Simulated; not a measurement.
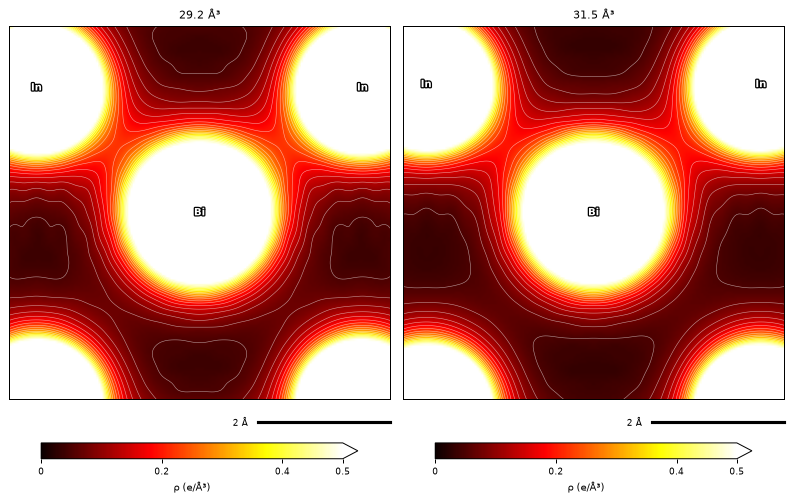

InBi. The valence pseudo-density of cells scaled evenly to different volumes (given per atom above each panel), on the (010) plane of each (indices in the axes of the cell below), at one length scale and on one colour scale.

Computed with Kohn-Sham DFT of a periodic cell, LDA, built-in PAW.

The largest cell:

```xyz
4
Lattice="5.0562 0.0000 0.0000 0.0000 5.0562 0.0000 0.0000 0.0000 4.9345" Properties=species:S:1:pos:R:3 pbc="T T T"
Bi    2.5281    0.0000    3.0012
Bi    0.0000    2.5281    1.9333
In    2.5281    2.5281    0.0000
In    0.0000    0.0000    0.0000
```

| volume (Å³/atom) | In–Bi contact in the plane (Å) | ρ at its midpoint (e/Å³) | pressure (GPa) | 
| --- | --- | --- | --- |
| 29.16 | 3.100 | 0.224 | −1.4 | 
| 30.35 | 3.142 | ? | ? | 
| 31.54 | 3.183 | 0.199 | −4.5 | 

Question: What values belong in the row with question marks?

Answer: Over the known rows ln ρ falls by 1.43 per Å of In–Bi distance (the line through the two), which gives 0.211 e/Å³ at 3.142 Å; the calculation gives 0.211 e/Å³. For the pressure, a straight line in volume between the neighbouring rows gives −3.0 GPa; the calculation gives −3.1.

Time and hardware: 3 timed runs behind this (LDA single point; inputs of 4 atoms) took 4.8 to 5 s of wall time each, on 2 threads of AMD EPYC 7B13 (Zen 3). Launch command: `dft run input.yaml --threads 2 --pin off --max-ram 5120MiB --backend cpu --events-out ev --progress --plain --runs-dir out`. The hosts were shared with other jobs. The program was a development build.
